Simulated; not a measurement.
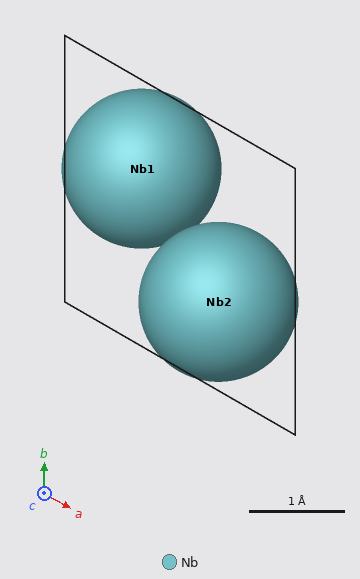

Fig. 1: The structure (spheres-only view of the cell of the calculation, along the c axis; atoms are numbered from 1 in the order of the input).

## Two runs on Nb

System: Nb (2 atoms in the cell).
Method of the first run: DFT PBE, scalar-relativistic, plane waves, PAW, no spin polarisation.

The structure was made by swapping elements on the sites of another compound; it need not be a known phase. Text and figures count atoms from 1; the logs count them from 0 in places.

## The input, the first run
```yaml
crystal:
  lattice:
    - [2.8045656061, 0.0, 0.0]
    - [-1.402282803, 2.4288250615, 0.0]
    - [0.0, 0.0, 4.4381966234]
  atoms:
    - { symbol: Nb, position: [0.3333333333, 0.6666666667, 0.25] }
    - { symbol: Nb, position: [0.6666666667, 0.3333333333, 0.75] }
basis:
  ecutwfc: 420
kpoints:
  mp_grid: { grid: [9, 9, 4] }
hamiltonian:
  xc: pbe
scf:
  occupations: { method: gaussian, width: 0.1 }
output:
  forces: true
  stress: true
  eigenvalues: true
```

Hardware: 1 thread of an Arm (aarch64) CPU, shared host.

## Output, shortened to warnings, some set-up lines, iterations and results (the first run)
```
Basis set: ecut = 420 eV, 591 PW (Γ), exchange–correlation on 40×40×60 points (8 copies of the dense FFT grid, shifted against one another)
Symmetry: 24 space group operations
k-points: 36 of 324
Initial density: superposition of atomic densities (neutral atoms: chi_scale 0, normalization atom), corrected by the library's trained network
[...]
SCF iter   1: F=—  HF=-9102.893487 eV  |F-HF|=—  |Δ(HF+E_count)|=         —  Δρ=4.28e-3  dr2=3.85e-3  ethr=1.77e-3  ⟨swp⟩=5.0  Hψ=2716  notcnv=0
SCF iter   2: F=—  HF=-9102.892401 eV  |F-HF|=—  |Δ(HF+E_count)|=   1.09e-3  Δρ=2.49e-3  dr2=1.51e-3  ethr=1.48e-5  ⟨swp⟩=1.6  Hψ=971  notcnv=0
SCF iter   3: F=—  HF=-9102.891983 eV  |F-HF|=—  |Δ(HF+E_count)|=   4.17e-4  Δρ=5.48e-4  dr2=6.54e-5  ethr=5.79e-6  ⟨swp⟩=2.9  Hψ=1094  notcnv=0
SCF iter   4: F=—  HF=-9102.891932 eV  |F-HF|=—  |Δ(HF+E_count)|=   5.08e-5  Δρ=1.31e-4  dr2=2.38e-6  ethr=2.51e-7  ⟨swp⟩=2.0  Hψ=996  notcnv=0
SCF iter   5: F=—  HF=-9102.891933 eV  |F-HF|=—  |Δ(HF+E_count)|=   2.95e-7  Δρ=2.63e-5  dr2=1.41e-7  ethr=9.14e-9  ⟨swp⟩=2.0  Hψ=1058  notcnv=0
SCF iter   6: F=-9102.891933 eV  HF=-9102.891933 eV  |F-HF|=3.06e-9  |Δ(HF+E_count)|=   5.97e-8  Δρ=5.44e-6  dr2=4.34e-9  ethr=3.85e-10  ⟨swp⟩=4.4  Hψ=1952  notcnv=0
SCF 1 converged in 6 iterations: F = -9102.891933 eV  dr2 = 4.34e-9
SCF converged after 6 iterations
Free energy (F): -9102.891933 eV
Harris-Foulkes:  -9102.891933 eV  (|F-HF|=3.06e-9)
Internal energy: -9102.881394 eV  (E = F + TS)
E sigma→0 (E₀):  -9102.886663 eV
Entropy (-TS):   -0.010539 eV (-5.270 meV/atom)
Fermi energy:    22.137852 eV
--- Per-component energies (eV) ---
  E_band       = -30.784545
  E_kinetic    = 808.183963
  E_local      = -1182.608143  (includes V_loc(G=0)·N_el)
  E_nonlocal   = 243.072024
  E_hartree    = 376.292686
  E_xc         = -357.026195
  E_vxc        = -433.926324  (∫ρ·V_xc dr)
  E_paw        = -6148.621698  (= ΣΔE_a)
  E_vpaw       = -218.089626  (= ΣTr[D̂ρ^β])
  E_aug_tail   = 0.000015  (compensation charges beyond the density's cutoff)
  E_ewald      = -2842.174046
  E_smearing   = -0.010539  (= −TS)
  E_closure    = 0.000000  (closes the sum)
  Σ components = -9102.891933   (vs F -9102.891933, Δ=0.00e0)
--- Forces (eV/Å), atoms counted from 1 ---
  atom   1  Nb     0.00000000    -0.00000000     0.00000000
  atom   2  Nb    -0.00000000     0.00000000    -0.00000000
  max |Σ_I F_I| component: 4.63e-18 eV/Å
--- Stress (GPa, compression-positive) ---
       45.995178      -0.000000       0.000000
       -0.000000      45.995178      -0.000000
        0.000000      -0.000000      59.040461
  P = ⅓ Tr σ = 50.3436 GPa (503.436 kbar)
```

For the second run the input was changed thus:
```diff
-  mp_grid: { grid: [9, 9, 4] }
+  mp_grid: { grid: [18, 18, 10] }
```

What does this change do to the results?

The free energy of the second run is 1.6 meV per atom higher, which measures how much it depends on this numerical setting. The pressure goes from 50.34 to 50.04 GPa. The number of SCF iterations is the same. The irreducible k-points go from 36 to 222.

## Output, shortened to warnings, some set-up lines, iterations and results (the second run)
```
Basis set: ecut = 420 eV, 591 PW (Γ), exchange–correlation on 40×40×60 points (8 copies of the dense FFT grid, shifted against one another)
Symmetry: 24 space group operations
k-points: 222 of 3240
Initial density: superposition of atomic densities (neutral atoms: chi_scale 0, normalization atom), corrected by the library's trained network
[...]
SCF iter   1: F=—  HF=-9102.891012 eV  |F-HF|=—  |Δ(HF+E_count)|=         —  Δρ=5.37e-3  dr2=5.97e-3  ethr=1.77e-3  ⟨swp⟩=5.0  Hψ=16670  notcnv=0
SCF iter   2: F=—  HF=-9102.889296 eV  |F-HF|=—  |Δ(HF+E_count)|=   1.72e-3  Δρ=2.98e-3  dr2=2.05e-3  ethr=2.29e-5  ⟨swp⟩=1.6  Hψ=5929  notcnv=0
SCF iter   3: F=—  HF=-9102.888707 eV  |F-HF|=—  |Δ(HF+E_count)|=   5.89e-4  Δρ=5.38e-4  dr2=5.80e-5  ethr=7.88e-6  ⟨swp⟩=2.9  Hψ=6686  notcnv=0
SCF iter   4: F=—  HF=-9102.888659 eV  |F-HF|=—  |Δ(HF+E_count)|=   4.72e-5  Δρ=1.21e-4  dr2=1.86e-6  ethr=2.23e-7  ⟨swp⟩=2.0  Hψ=6268  notcnv=0
SCF iter   5: F=—  HF=-9102.888660 eV  |F-HF|=—  |Δ(HF+E_count)|=   2.43e-7  Δρ=2.21e-5  dr2=1.08e-7  ethr=7.15e-9  ⟨swp⟩=2.0  Hψ=6659  notcnv=0
SCF iter   6: F=-9102.888660 eV  HF=-9102.888660 eV  |F-HF|=1.90e-9  |Δ(HF+E_count)|=   4.53e-8  Δρ=4.52e-6  dr2=2.94e-9  ethr=3.85e-10  ⟨swp⟩=4.3  Hψ=11951  notcnv=0
SCF 1 converged in 6 iterations: F = -9102.888660 eV  dr2 = 2.94e-9
SCF converged after 6 iterations
Free energy (F): -9102.888660 eV
Harris-Foulkes:  -9102.888660 eV  (|F-HF|=1.90e-9)
Internal energy: -9102.878290 eV  (E = F + TS)
E sigma→0 (E₀):  -9102.883475 eV
Entropy (-TS):   -0.010369 eV (-5.185 meV/atom)
Fermi energy:    22.141883 eV
--- Per-component energies (eV) ---
  E_band       = -30.727716
  E_kinetic    = 808.177044
  E_local      = -1182.693683  (includes V_loc(G=0)·N_el)
  E_nonlocal   = 243.114368
  E_hartree    = 376.334035
  E_xc         = -357.002768
  E_vxc        = -433.897995  (∫ρ·V_xc dr)
  E_paw        = -6148.633254  (= ΣΔE_a)
  E_vpaw       = -218.093995  (= ΣTr[D̂ρ^β])
  E_aug_tail   = 0.000015  (compensation charges beyond the density's cutoff)
  E_ewald      = -2842.174046
  E_smearing   = -0.010369  (= −TS)
  E_closure    = 0.000000  (closes the sum)
  Σ components = -9102.888660   (vs F -9102.888660, Δ=0.00e0)
--- Forces (eV/Å), atoms counted from 1 ---
  atom   1  Nb     0.00000000    -0.00000000     0.00000000
  atom   2  Nb    -0.00000000     0.00000000    -0.00000000
  max |Σ_I F_I| component: 9.25e-18 eV/Å
--- Stress (GPa, compression-positive) ---
       46.255896      -0.000000       0.000000
       -0.000000      46.255896      -0.000000
        0.000000      -0.000000      57.604868
  P = ⅓ Tr σ = 50.0389 GPa (500.389 kbar)
```

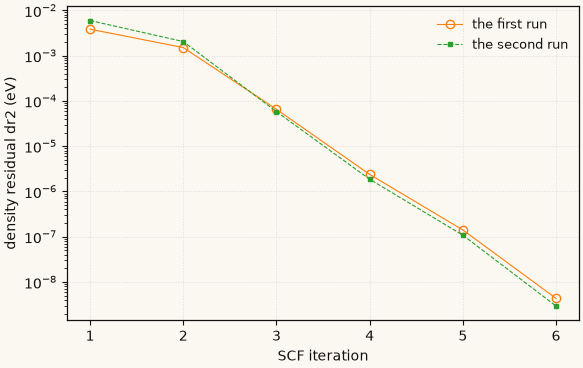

Fig. 2: Convergence of the two runs: density residual dr2 against the SCF iteration. The first run takes 6 iterations in all, and the second run takes 6.

## The two runs side by side

| quantity | the first run | the second run |
| --- | --- | --- |
| outcome | converged | converged |
| free energy per atom (eV) | −4551.4460 | −4551.4443 |
| energy per atom, smearing taken to zero (eV) | −4551.4433 | −4551.4417 |
| gap on the mesh (eV) | 0.00 | 0.00 |
| pressure (GPa) | 50.34 | 50.04 |
| largest force (eV/Å) | 0.000 | 0.000 |
| SCF iterations | 6 | 6 |
| irreducible k-points | 36 | 222 |
| plane waves at Γ | 591 | 591 |
| wall time (shared host) | 3 s | 13 s |

For both runs: The cell is under a pressure of 50 GPa at this level, so it is not at its equilibrium volume.
